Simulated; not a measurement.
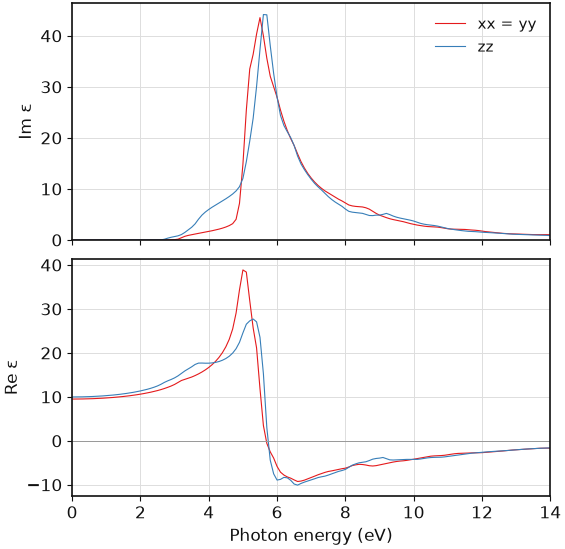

Imaginary and real parts of the dielectric function from interband transitions, 18×18×8 mesh, 0.1 eV broadening.

Calculation on BP, space group P6_3mc, 4 atoms in the cell; a = 3.18 Å, b = 3.18 Å, c = 5.27 Å, α = 90.00°, β = 90.00°, γ = 120.00°.

DFT PBEsol, scalar-relativistic, plane waves, PAW, no spin polarisation, 12×12×6 k mesh, 420 eV cutoff.

> Where does absorption set in?

The smallest direct gap is 2.69 eV; Im ε reaches a twentieth of its peak at about 3.7 eV, so absorption builds up slowly above the gap.

> What does the number of distinct curves say about the crystal?

Two diagonal components agree and the third differs: the response is uniaxial.

> Where are the main peaks of Im ε?

The most prominent peaks of Im ε (xx = yy) lie at 5.5 eV (44). For zz they lie at 5.6 eV (44).

Independent particles: no excitons or local fields. Re ε holds only the bands summed; completed, the static electronic values are 9.53 and 10.01.

The PBEsol single point behind this (4 atoms in its input) took 98 s (wall time) on one thread of Intel Xeon Platinum 8488C (Sapphire Rapids), with a peak memory of 0.94 GiB. The host was shared, and the program was a development build.
